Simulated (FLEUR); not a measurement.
**CeSb: 5 runs along one coordinate**

System: CeSb (2 atoms in the cell).
Method: Kohn-Sham DFT of a periodic cell, WC, all-electron, spin-polarised (FLEUR MaX-R8.1 (later development tree)).

The 5 runs differ only in the geometry, by an even scaling of the cell at fixed fractional positions. The structure derives from an entry of the Crystallography Open Database.

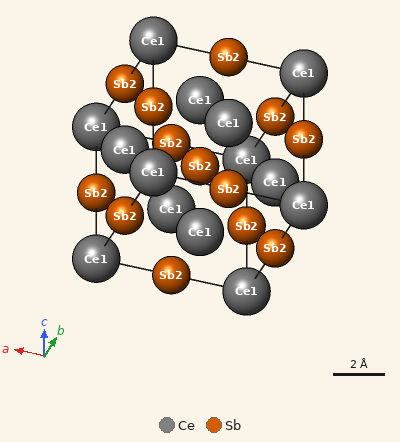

Figure 1. The structure of run 3 (spheres-only view of the cell 4 times as large as that of the calculation, set on its symmetry axes, seen at an oblique angle; atoms are numbered from 1 in the order of the input).

### Input of run 3
```
<?xml version="1.0" encoding="UTF-8" standalone="no"?>
<fleurInput fleurInputVersion="0.39">
   <comment>
      CeSb                                                                                                
   </comment>
   <calculationSetup>
      <cutoffs Kmax="4.1" Gmax="12.7" GmaxXC="12.7" numbands="0"/>
      <scfLoop itmax="60" minDistance="0.00001" maxIterBroyd="15" imix="Anderson" alpha="0.05" precondParam="0.0" spinf="2.0" sdNocoIR="T"/>
      <coreElectrons ctail="T" frcor="F" kcrel="0" coretail_lmax="0"/>
      <xcFunctional name="wc" relativisticCorrections="F"/>
      <magnetism jspins="2"/>
      <soc l_soc="F" theta="0.0" phi="0.0" spav="F"/>
      <expertModes spex="0" secvar="F"/>
      <geometryOptimization l_f="F" forcealpha="1.0" forcemix="BFGS" epsdisp="0.00001" epsforce="0.00001"/>
      <ldaU l_linMix="F" mixParam="0.05" spinf="1.0"/>
   </calculationSetup>
   <cell>
      <bzIntegration valenceElectrons="33.0" mode="hist" fermiSmearingEnergy="0.00183747">
         <kPointListSelection listName="default-1"/>
         <!-- k-points included here -->
         <xi:include xmlns:xi="http://www.w3.org/2001/XInclude" href="kpts.xml"> </xi:include>
      </bzIntegration>
      <!-- symmetry operations included here -->
      <xi:include xmlns:xi="http://www.w3.org/2001/XInclude" href="sym.xml"> </xi:include>
      <bulkLattice scale="1.0000000000">
         <bravaisMatrix>
            <row-1>    0.0000000000000000     6.0461787356576995     6.0461787356576995</row-1>
            <row-2>    6.0461787356576995     0.0000000000000000     6.0461787356576995</row-2>
            <row-3>    6.0461787356576995     6.0461787356576995     0.0000000000000000</row-3>
         </bravaisMatrix>
      </bulkLattice>
   </cell>
   <atomSpecies>
      <species name="Cerium (Ce1.000" element="Ce" atomicNumber="58">
         <mtSphere radius="2.66" gridPoints="879" logIncrement="0.015"/>
         <atomicCutoffs lmax="11" lnonsphr="8"/>
         <electronConfig flipSpins="F">
            <coreConfig>(1s1/2) (2s1/2) (2p1/2) (2p3/2) (3s1/2) (3p1/2) (3p3/2) (4s1/2) (3d3/2) (3d5/2) (4p1/2) (4p3/2) (4d3/2) (4d5/2)</coreConfig>
            <valenceConfig>(5s1/2) (5p1/2) (5p3/2) (6s1/2) (5d3/2) (5d5/2) (4f5/2) (4f7/2)</valenceConfig>
            <stateOccupation state="(5d3/2)" spinUp="0.2" spinDown="0.2"/>
            <stateOccupation state="(5d5/2)" spinUp="0.3" spinDown="0.3"/>
            <stateOccupation state="(4f5/2)" spinUp="0.4285714285714" spinDown="0.0"/>
            <stateOccupation state="(4f7/2)" spinUp="0.5714285714286" spinDown="0.0"/>
         </electronConfig>
         <energyParameters s="6" p="5" d="5" f="4"/>
         <lo type="SCLO" l="0" n="5" eDeriv="0"/>
         <lo type="HELO" l="1" n="6" eDeriv="0"/>
         <lo type="HELO" l="1" n="6" eDeriv="1"/>
         <lo type="SCLO" l="2" n="5" eDeriv="2"/>
         <lo type="SCLO" l="3" n="4" eDeriv="2"/>
      </species>
      <species name="Antimony (Sb)" element="Sb" atomicNumber="51">
         <mtSphere radius="2.57" gridPoints="879" logIncrement="0.015"/>
         <atomicCutoffs lmax="11" lnonsphr="8"/>
         <electronConfig flipSpins="F">
            <coreConfig>(1s1/2) (2s1/2) (2p1/2) (2p3/2) (3s1/2) (3p1/2) (3p3/2) (4s1/2) (3d3/2) (3d5/2)</coreConfig>
            <valenceConfig>(4p1/2) (4p3/2) (5s1/2) (4d3/2) (4d5/2) (5p1/2) (5p3/2)</valenceConfig>
            <stateOccupation state="(5p1/2)" spinUp="0.500000" spinDown="0.500000"/>
            <stateOccupation state="(5p3/2)" spinUp="1.000000" spinDown="1.000000"/>
         </electronConfig>
         <energyParameters s="5" p="5" d="5" f="4"/>
         <lo type="SCLO" l="1" n="4" eDeriv="0"/>
         <lo type="SCLO" l="1" n="4" eDeriv="1"/>
         <lo type="SCLO" l="2" n="4" eDeriv="0"/>
         <lo type="SCLO" l="2" n="4" eDeriv="1"/>
         <lo type="SCLO" l="0" n="5" eDeriv="2"/>
         <lo type="SCLO" l="3" n="4" eDeriv="2"/>
      </species>
   </atomSpecies>
   <atomGroups>
      <atomGroup species="Cerium (Ce1.000">
         <relPos label="                   1">.0000000000 .0000000000 .0000000000</relPos>
         <force calculate="T" relaxXYZ="TTT"/>
      </atomGroup>
      <atomGroup species="Antimony (Sb)">
         <relPos label="                   2">1.000/2.000 1.000/2.000 1.000/2.000</relPos>
         <force calculate="T" relaxXYZ="TTT"/>
      </atomGroup>
   </atomGroups>
   <output dos="F" band="F" slice="F">
      <checks vchk="F" cdinf="F"/>
      <bandDOS minEnergy="-.5*Htr" maxEnergy="0.5*Htr" sigma="0.015" storeEVData="T"/>
      <vacuumDOS vacdos="F" integ="F" star="F" nstars="0" locx1="0.0" locy1="0.0" locx2="0.0" locy2="0.0" nstm="0" tworkf="0.0"/>
      <unfoldingBand unfoldBand="F" supercellX="1" supercellY="1" supercellZ="1"/>
      <plotting iplot="0" polar="F">
         <plot TwoD="T" vec1="  1.0  0.0  0.0" vec2="  0.0  1.0  0.0" vec3="  0.0  0.0  1.0" zero="  0.0  0.0  0.0" file="plot"/>
      </plotting>
      <chargeDensitySlicing numkpt="0" minEigenval="0.0" maxEigenval="0.0" nnne="0" pallst="F"/>
      <specialOutput eonly="F"/>
      <moessbauerParams electricFieldGradient="T" isomerShift="T" coreHyperfine="T" valenceHyperfine="T"/>
      <magneticCircularDichroism mcd="F" energyLo="-10.0" energyUp="0.0"/>
   </output>
  <!-- We include the file relax.xml here to enable relaxations (see documentation) -->
  <xi:include xmlns:xi="http://www.w3.org/2001/XInclude" href="relax.xml"> <xi:fallback/> </xi:include>
</fleurInput>
```

Command:
```bash
inpgen -f crystal.txt -profile fastHighL; fleur_MPI
```

Run 4 has the same physical settings and fractional positions; its lattice vectors (Å) are:
```
   0.000000    3.241604    3.241604
   3.241604    0.000000    3.241604
   3.241604    3.241604    0.000000
```

### Results, with one run withheld

| run | volume per atom (Å³) | free energy per atom, from the lowest run given (meV) |
| --- | --- | --- |
| 1 | 30.787 | 0.00 |
| 2 | 31.443 | 1.38 |
| 3 | 32.753 | 22.71 |
| 4 | 34.063 | ? |
| 5 | 34.718 | 73.94 |

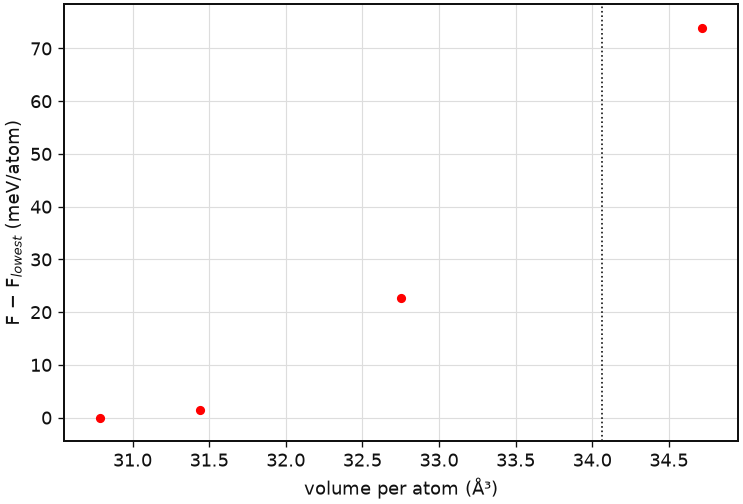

Figure 2. Free energy per atom of the runs given; the dotted line marks run 4.

Estimate the energy of run 4 from the others.

A quadratic polynomial in V^(−2/3) (the Birch–Murnaghan form), fitted to the 4 runs given, misses them by at most 1.46 meV per atom. With x = V^(−2/3) − 0.09846 Å⁻², it reads F = 14.76 − 8299.7 x + 1.0915e+06 x² (meV per atom). At run 4 it gives 53.96 meV per atom, and the run itself gives 53.79. The fit has no minimum inside this range.

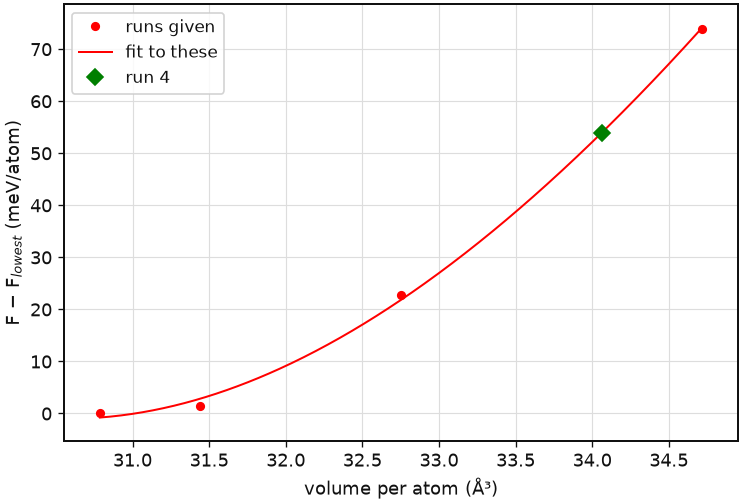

Figure 3. The fit and the withheld run.

### Output (run 4)
```
Welcome to FLEUR        (www.flapw.de)
      MaX-Release 8.1          (www.max-centre.eu)

 ========== k-point set info ==========
 Selected k-point list: default-1
 k-point list type: mesh
 7 x 7 x 7
 Number of k points: 20

 ------------Calculation Setup---------------------------
 Number of MPI-tasks      :            1
 Number of PE/node        :            1
 Number of OMP-threads    :            1
 Most efficient MPI parallelization for:
           1           2           4           5          10          20
 Additional eigenvalue parallelization possible
 Number of basis functions:          632
 Approximate size of matrices (H+S) per k-point:         0.006 GB
 --------------------------------------------------------

 Iteration:     1   Distance:       5.10911287 me/bohr^3

 Iteration:     2   Distance:       4.10624297 me/bohr^3

 Iteration:     3   Distance:       3.43542183 me/bohr^3

 Iteration:     4   Distance:       1.23523582 me/bohr^3

 Iteration:     5   Distance:       1.10294156 me/bohr^3

 Iteration:     6   Distance:       0.99955010 me/bohr^3

 Iteration:     7   Distance:       1.21197841 me/bohr^3

 Iteration:     8   Distance:       1.27087097 me/bohr^3

 Iteration:     9   Distance:       1.31727005 me/bohr^3

 Iteration:    10   Distance:       0.81351829 me/bohr^3

 Iteration:    11   Distance:       0.69696824 me/bohr^3

 Iteration:    12   Distance:       0.82254539 me/bohr^3

 Iteration:    13   Distance:       0.71410204 me/bohr^3

 Iteration:    14   Distance:       0.36809544 me/bohr^3

 Iteration:    15   Distance:       0.14980694 me/bohr^3

 Iteration:    16   Distance:       0.14541138 me/bohr^3

 Iteration:    17   Distance:       0.13352668 me/bohr^3

 Iteration:    18   Distance:       0.12774533 me/bohr^3

 Iteration:    19   Distance:       0.03996098 me/bohr^3

 Iteration:    20   Distance:       0.04364406 me/bohr^3

 Iteration:    21   Distance:       0.01313630 me/bohr^3

 Iteration:    22   Distance:       0.02532119 me/bohr^3

 Iteration:    23   Distance:       0.01453605 me/bohr^3

 Iteration:    24   Distance:       0.01120567 me/bohr^3

 Iteration:    25   Distance:       0.00207706 me/bohr^3

 Iteration:    26   Distance:       0.00113029 me/bohr^3

 Iteration:    27   Distance:       0.00084651 me/bohr^3

 Iteration:    28   Distance:       0.00028768 me/bohr^3

 Iteration:    29   Distance:       0.00007010 me/bohr^3

 Iteration:    30   Distance:       0.00004784 me/bohr^3

 Iteration:    31   Distance:       0.00003048 me/bohr^3

 Iteration:    32   Distance:       0.00000992 me/bohr^3

 ********************************************************************
 Run finished successfully
 Stop message:
   all done
 ********************************************************************
```

Run times: 5 timed runs behind this (WC equation of state; inputs of 2 atoms) needed 3.1 to 4.1 min of wall time each (median 3.2 min), on one thread of Arm Neoverse V1. The hosts were shared with other jobs, which can slow a run.
